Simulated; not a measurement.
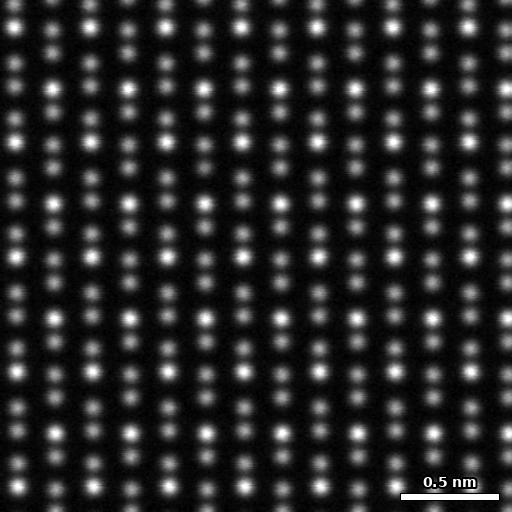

Dark-field STEM-like image of HfTe$_{3}$ (P2_1/m, No. 11) along [001]. The image is simulated as a sum over atoms of Z^1.8, blurred by a 0.61 Å probe (no channelling). The probe carries 15 % of its weight in a tail 2.5 times as wide. The display is stretched by a gamma of 0.8; percentages refer to the linear signal. Shot noise and a slight drift were added.

The sample is 4 repeats (42.4 Å) thick. One point defect was put into the perfect crystal, without relaxing the atoms around it. Brightness is counted from the darkest point of the image. Host structure: coordinates from a relaxation with DFT PBE, scalar-relativistic, plane waves, PAW.

> Where is the defect (in Å from the left and the top edge), and what does its contrast suggest?

At about 11 Å from the left and 9 Å from the top. The column is dimmer, which points to a vacancy or a lighter atom. The column holds 4 atoms (Te) through the sample, and one Te atom is missing, so its peak drops to about 75 % of that of its equals.

The PBE cell relaxation behind this (8 atoms in its input) needed 69 s of wall time on 4 threads (processor not recorded). Command: `dft run input.yaml --threads 4 --pin off --max-ram 8192MiB --backend cpu --events-out ev --progress --plain --runs-dir out`. The program was a development build.
